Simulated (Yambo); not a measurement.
System: fluorite-type SrCl$_{2}$, space group Fm-3m (No. 225), 3 atoms in the primitive cell; cubic a = 6.977 Å. Starting point: LDA, PseudoDojo 0.4.1 SR LDA standard, no spin polarisation, no spin-orbit coupling, 4×4×4 k mesh, 925 eV cutoff, fixed occupations (Yambo 5.3.0). Many-body step: HF with cutoff of exchange and Vxc 68 Ry.

In LDA the smallest gap over these k points is 4.88 eV, with direct gaps of 5.16 eV at X and 5.23 eV at Γ.

Question: What does HF give?

Answer: Over the k points that were corrected, the smallest gap goes from 4.88 eV in LDA (X to Γ) to 13.66 eV in HF (X to Γ), a change of +8.78 eV (+180 %). Counted from the valence top, the lowest empty level moves by +9.08 eV at X and +8.78 eV at Γ: a spread of 0.30 eV on a mean of 8.93 eV, so one scissor shift describes this level well. Only two empty levels a point were corrected, so a higher one could drop under them. The top filled level also moves against the valence top, by −0.08 eV at Γ.

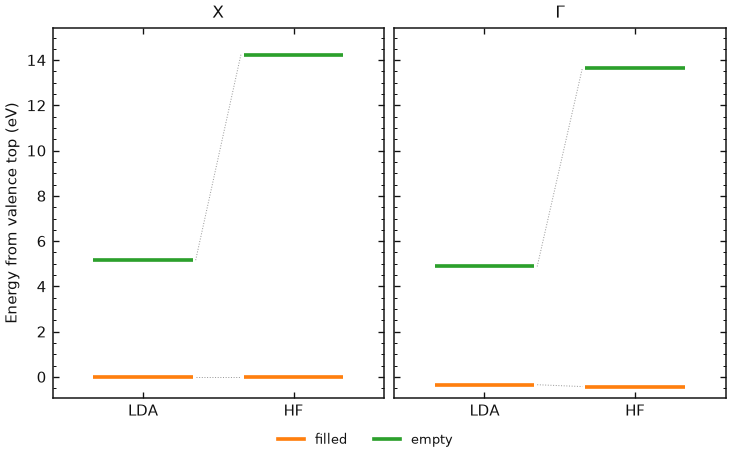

Levels at X and Γ in LDA and in HF, each set counted from its own valence top. Only the states that were corrected are drawn, so degenerate partners can be missing.

```csv
k point,LDA direct gap (eV),HF direct gap (eV)
X,5.16,14.24
Γ,5.23,14.09
```

Hartree-Fock has no screening and overstates gaps by far.

Run time: the Yambo run behind this (3 atoms in its input) took 5.3 s of wall time on one thread of Intel Xeon Platinum 8259CL (Skylake/Cascade Lake). The host was shared, so the time is rough. The ground-state run before it isn't counted.
